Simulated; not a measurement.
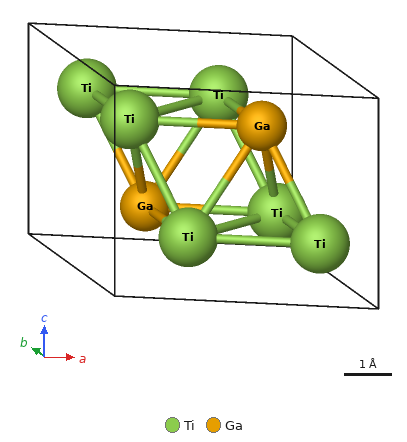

The structure (ball-and-stick view of the cell of the calculation, seen slightly off an axis). An atom can appear more than once, as a periodic image. Near neighbours in the periodic cell (some may lie outside the picture): Ti has 4 Ga at 2.85 to 2.87 Å and 8 Ti at 2.85 to 2.88 Å; Ga has 12 Ti at 2.85 to 2.87 Å.

**Ti₃Ga: single-point calculation**

System: Ti₃Ga (P6₃/mmc, 8 atoms in the cell).
Method: DFT PBE, scalar-relativistic, plane waves, PAW, no spin polarisation.

The structure derives from an entry of the Crystallography Open Database. Figures and captions count atoms from 1; the log counts them from 0 in places.

## Log
```
scf.n_extra_bands = 8 over 49 filled bands (N_el = 98.0): the run solves 57 bands
Engine: dft, aarch64-unknown-linux-gnu
Pseudopotentials: kind: paw
Pseudopotential: Ti, paw, valence charge 12, recommended cutoff 420 eV (normal), Ti.paw
Pseudopotential: Ga, paw, valence charge 13, recommended cutoff 420 eV (normal), Ga.paw
Functional definition: PBE
  parameter kappa = 0.804
  parameter beta = 0.06672455060314922
  exchange = pbe_x(kappa = kappa, mu = beta*pi^2/3)
  correlation = pbe_c(beta = beta)
Crystal: 8 atoms, lattice volume = 132.345 Å³
Basis set: ecut = 420 eV, 2619 PW (Γ), exchange–correlation on 80×80×64 points (8 copies of the dense FFT grid, shifted against one another)
Bands: 57, of which v1, the nominal top of the filled ones, is band 49 counted from 1 (48 counted from 0)
Symmetry: 24 space group operations
Space group: P63/mmc (ITA 194), of the structure as read, at distance tolerance 5.1e-5 Å
k-points: 60 of 648
Non-local potential: Ti, projectors of the file, l = 0: 3, l = 1: 2, l = 2: 3, l = 3: 1
Non-local potential: Ga, projectors of the file, l = 0: 2, l = 1: 2, l = 2: 3, l = 3: 1
PAW form: soft (Blöchl's): semilocal exchange-correlation on the pseudo side does not see the compensation charge
PAW one-centre angular grid: Ti, 590 points (default); XC on 64 Gauss nodes
PAW one-centre angular grid: Ga, 590 points (default); XC on 64 Gauss nodes
Initial density: read from a saved state, or passed on in memory by an earlier SCF of this step, an earlier step, the calling program or the single point that the run made first
Stability of the state it starts from, as read at its close in the unpolarized treatment: not read negative (Ritz values of 1 − χ₀K, real part plus size of imaginary part, from 1.1 to 1.2, by its mixing steps under the symmetry group of the SCF that read it)
Initial wavefunctions: pseudopotential atomic-orbital guess
Functional: x = pbe(κ = 0.804, μ = 0.2195149727645171), c = pbe(β = 0.06672455060314922)
iter 1 solved again at ethr=6.67e-7 eV; its pass at ethr=3.10e-3 eV (dr2=6.54e-4 eV) is discarded
SCF iter   1: F=—  HF=-22566.575647 eV  |F-HF|=—  |Δ(HF+E_count)|=         —  Δρ=2.60e-6  dr2=1.02e-8  ethr=6.67e-7  ⟨swp⟩=3.0  Hψ=20957  notcnv=0
eigensolver tolerance schedule: the retry pair's looser diagonalisation over-reported the residual by 63857.77 of it (diagonalisation noise at an unbounded share of the residual, at the tolerance the schedule requests for it); recorded, not acted on — ethr = c·dr2/N_el stays at c = 1.0e-1
preconditioner: auto → Kerker (q_TF=auto, 2.595 Å⁻¹)  [metal: Δε(μ)=0.013 eV  Ē_g=7.848 eV  σ=0.050 eV  W_gap=0.14  n_scr=44 (ndim 8)  ℏωp=22.8 eV  f_vac=0.000  D(μ)=7.21/eV (n_scr^D=70)]
SCF iter   2: F=—  HF=-22566.575648 eV  |F-HF|=—  |Δ(HF+E_count)|=   7.47e-7  Δρ=1.65e-6  dr2=5.74e-9  ethr=1.04e-11  ⟨swp⟩=8.8  Hψ=12412  notcnv=0
SCF iter   3: F=-22566.575648 eV  HF=-22566.575648 eV  |F-HF|=6.00e-10  |Δ(HF+E_count)|=  7.75e-10  Δρ=7.32e-7  dr2=7.39e-10  ethr=5.86e-12  ⟨swp⟩=1.1  Hψ=8047  notcnv=0
SCF 1 converged in 3 iterations: F = -22566.575648 eV  dr2 = 7.39e-10
  greatest PAW one-centre occupation: 0.999 electrons in one spin orbital (limit 2), on the Ti atom at site 4 (counted from 0), in its partial waves of l = 0
NSCF: frozen V_eff on 60 k-points
SCF converged after 3 iterations
Free energy (F): -22566.575648 eV
Harris-Foulkes:  -22566.575648 eV  (|F-HF|=6.00e-10)
Internal energy: -22566.566639 eV  (E = F + TS)
E sigma→0 (E₀):  -22566.571143 eV
Entropy (-TS):   -0.009008 eV (-1.126 meV/atom)
Fermi energy:    13.212454 eV
--- Per-component energies (eV) ---
  E_band       = -908.165191
  E_kinetic    = 1870.019186
  E_local      = -8107.558012  (includes V_loc(G=0)·N_el)
  E_nonlocal   = 895.987964
  E_hartree    = 3563.976792
  E_xc         = -725.813868
  E_vxc        = -851.502112  (∫ρ·V_xc dr)
  E_paw        = -10260.657529  (= ΣΔE_a)
  E_vpaw       = -1843.065265  (= ΣTr[D̂ρ^β])
  E_aug_tail   = 0.000363  (compensation charges beyond the density's cutoff)
  E_ewald      = -9802.521536
  E_smearing   = -0.009008  (= −TS)
  E_closure    = -0.000000  (closes the sum)
  Σ components = -22566.575648   (vs F -22566.575648, Δ=0.00e0)
--- Forces (eV/Å), atoms counted from 1 ---
  atom   1  Ti    -0.00000000    -0.34949999     0.00000000
  atom   2  Ti     0.30267587    -0.17475000     0.00000000
  atom   3  Ti     0.30267587     0.17475000     0.00000000
  atom   4  Ti     0.00000000     0.34949999     0.00000000
  atom   5  Ti    -0.30267587     0.17475000     0.00000000
  atom   6  Ti    -0.30267587    -0.17475000     0.00000000
  atom   7  Ga     0.00000000    -0.00000000     0.00000000
  atom   8  Ga     0.00000000     0.00000000     0.00000000
  max |Σ_I F_I| component: 5.55e-17 eV/Å
--- Band table (eV; the first three rows and the last of 60) ---
  k-point 0: bands = ["-43.3680", "-43.2702", "-43.2702", "-43.2640", "-43.2202", "-43.2202", "-19.8919", "-19.8731", "-19.7374", "-19.7331", "-19.7331", "-19.6859", "-19.6859", "-19.6780", "-19.6780", "-19.5414", "-19.4331", "-19.4331", "-19.3599", "-19.3594", "-19.2909", "-19.2909", "-19.2865", "-19.2865", "-0.8112", "-0.8050", "-0.8050", "-0.8029", "-0.8029", "-0.8003", "-0.7964", "-0.7964", "-0.7758", "-0.7758", "4.9057", "7.2542", "10.7617", "10.9068", "11.1278", "11.1278", "11.1649", "11.1649", "11.5129", "12.1201", "12.1201", "12.5449", "12.5449", "12.7262", "12.8455", "13.1447", "13.9235", "13.9524", "13.9524", "14.1314", "14.1314", "15.3681", "15.3681"]
  k-point 1: bands = ["-43.3640", "-43.2683", "-43.2683", "-43.2680", "-43.2221", "-43.2221", "-19.8850", "-19.8714", "-19.7752", "-19.7752", "-19.7298", "-19.6970", "-19.6970", "-19.6312", "-19.6312", "-19.5346", "-19.4255", "-19.4255", "-19.3768", "-19.3669", "-19.2908", "-19.2908", "-19.2873", "-19.2873", "-0.8102", "-0.8066", "-0.8066", "-0.8051", "-0.8051", "-0.8000", "-0.7925", "-0.7925", "-0.7767", "-0.7767", "5.0137", "7.2035", "10.6955", "10.8476", "11.1811", "11.1811", "11.2239", "11.2239", "11.2944", "12.1780", "12.1780", "12.4896", "12.4896", "12.7481", "12.8871", "13.3702", "14.0098", "14.0098", "14.0108", "14.0511", "14.0511", "15.3718", "15.3718"]
  k-point 2: bands = ["-43.3528", "-43.2794", "-43.2629", "-43.2629", "-43.2275", "-43.2275", "-19.8703", "-19.8670", "-19.8146", "-19.8146", "-19.7405", "-19.7405", "-19.7029", "-19.5564", "-19.5564", "-19.5152", "-19.4258", "-19.4139", "-19.4139", "-19.3868", "-19.2913", "-19.2913", "-19.2894", "-19.2894", "-0.8106", "-0.8106", "-0.8077", "-0.8058", "-0.8058", "-0.7996", "-0.7877", "-0.7877", "-0.7788", "-0.7788", "5.3228", "7.0463", "10.2829", "10.5174", "11.2405", "11.2405", "11.4533", "11.4681", "11.4681", "12.3374", "12.3374", "12.3692", "12.3692", "12.8001", "12.9558", "13.7319", "13.8576", "13.8576", "14.0736", "14.0736", "14.2672", "15.1463", "15.2426"]
  k-point 59: bands = ["-43.2817", "-43.2817", "-43.2799", "-43.2799", "-43.2452", "-43.2452", "-19.8022", "-19.8022", "-19.7576", "-19.7576", "-19.7109", "-19.7109", "-19.5678", "-19.5678", "-19.5442", "-19.5442", "-19.4635", "-19.4635", "-19.4403", "-19.4403", "-19.3902", "-19.3902", "-19.3272", "-19.3272", "-0.7988", "-0.7988", "-0.7966", "-0.7966", "-0.7916", "-0.7916", "-0.7904", "-0.7904", "-0.7838", "-0.7838", "6.9718", "6.9718", "9.4590", "9.4590", "10.3363", "10.3363", "11.6207", "11.6207", "12.0986", "12.0986", "12.8062", "12.8062", "12.9063", "12.9063", "13.1722", "13.1722", "13.8189", "13.8189", "14.2094", "14.2094", "14.2218", "14.2218", "15.0206"]
--- Band densities, each state counted as filled ---
  window                                       electrons  max residual (eV)  cut levels
  e_range: [-0.25, 0.25]                        3.725309             1.4e-4           0
  e_range: [-1.2, 0]                           11.416667             1.1e-6           0
  e_range: [0, 1.2]                            10.793210             1.3e-6           0
  e_range: [-4.58, -3.04]                       3.475309             1.3e-6           0
  e_range: [-3.04, -1.52]                       8.336420             1.2e-6           0
  e_range: [-8.34, -5.93]                       4.000000             7.0e-7           0
  e_range: [-14.05, -13.96]                    20.000000             1.7e-6           0
```

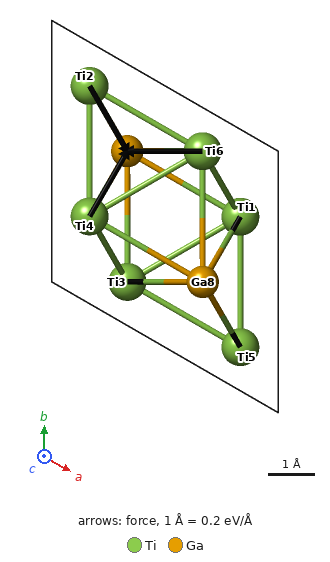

Forces on the atoms as black arrows (ball-and-stick view of the cell of the calculation, along the c axis; atoms are numbered from 1 in the order of the input). The largest act on all 6 Ti atoms (0.35 eV/Å). The geometry is not a stationary point of this energy.

The run was set up as follows.

## The input
```yaml
crystal:
  lattice:
    - [5.742, 0.0, 0.0]
    - [-2.871, 4.9727178685, 0.0]
    - [0.0, 0.0, 4.635]
  atoms:
    - { symbol: Ti, position: [0.833, 0.666, 0.25] }
    - { symbol: Ti, position: [0.167, 0.833, 0.75] }
    - { symbol: Ti, position: [0.334, 0.167, 0.25] }
    - { symbol: Ti, position: [0.167, 0.334, 0.75] }
    - { symbol: Ti, position: [0.833, 0.167, 0.25] }
    - { symbol: Ti, position: [0.666, 0.833, 0.75] }
    - { symbol: Ga, position: [0.3333333333, 0.6666666667, 0.25] }
    - { symbol: Ga, position: [0.6666666667, 0.3333333333, 0.75] }
basis:
  ecutwfc: 420
  fft_grid_basis: typed
kpoints:
  mp_grid: { grid: [9, 9, 8] }
hamiltonian:
  xc: pbe
  pseudopotentials: { kind: paw }
scf:
  occupations: { method: gaussian, width: 0.05 }
  n_extra_bands: 8
output:
  forces: true
  stress: false
  eigenvalues: true
  bader: false
  write_density: false
  volumetric_format: npy
  band_densities:
    - { e_range: [-0.25, 0.25] }
    - { e_range: [-1.2, 0.0] }
    - { e_range: [0.0, 1.2] }
    - { e_range: [-4.58, -3.04] }
    - { e_range: [-3.04, -1.52] }
    - { e_range: [-8.34, -5.93] }
    - { e_range: [-14.05, -13.96] }
  dos:
    e_range: [-30, 8]
    de: 0.02
    method: { smearing: { sigma: 0.03, scheme: gaussian } }
    projected: { site_lists: { Ga: [Ga], Ti: [Ti] } }
checkpoint:
  read: start.run
  write: ck
  compress: false
  write_wavefunctions: false
  write_every: 100000
```

Run as:
```bash
dft run input.yaml --threads 2 --pin off --max-ram 4096MiB --backend cpu --events-out ev --progress --plain --runs-dir out
```

## Key numbers

| quantity | value |
| --- | --- |
| outcome | converged |
| space group (tolerance 0.01 Å) | P6₃/mmc (194) |
| electrons treated | 98 |
| free energy | −22566.5756 eV |
| Fermi energy | 13.212 eV |
| gap on the k-point mesh | none (metallic) |
| largest force (length of the vector) | 0.349 eV/Å |
| hardware | 2 threads of Arm Neoverse N1, 98 GiB of memory available, shared host |
| wall time | 43 s (CPU time 84 s) |
| peak memory | 0.68 GiB |
